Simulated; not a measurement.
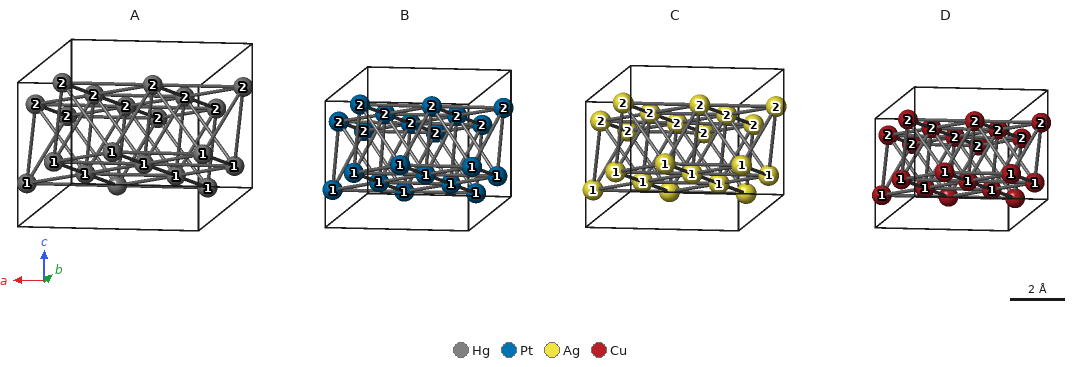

One structure type (space group Cmcm for the parent) with different elements on its sites, each relaxed in cell and atoms to zero pressure (within 0.1 GPa). The picture is a ball-and-stick view of the conventional cell (2 times the calculation's cell), repeated to show the pattern, seen from a free direction. Lengths and directions refer to the drawn axes.

These are results of DFT r2SCAN, scalar-relativistic, plane waves, PAW, not measurements. Settings: plane-wave cutoff 500 eV; occupations gaussian; smearing width 0.1 eV; no spin polarisation. The k-mesh is chosen for each cell (16×16×8, 18×18×10, 16×16×10).

### Give the formulas, and rank the crystals by volume per atom, smallest first.

D = Cu (11.5 Å³), B = Pt (15.4 Å³), C = Ag (17.3 Å³), A = Hg (28.0 Å³).

Run times: 4 of the runs behind this (r2SCAN cell relaxation; inputs of 2 atoms) took 3 to 6.5 min of wall time each, on one thread of Arm Neoverse V1. The hosts were shared with other jobs. The program was a development build.
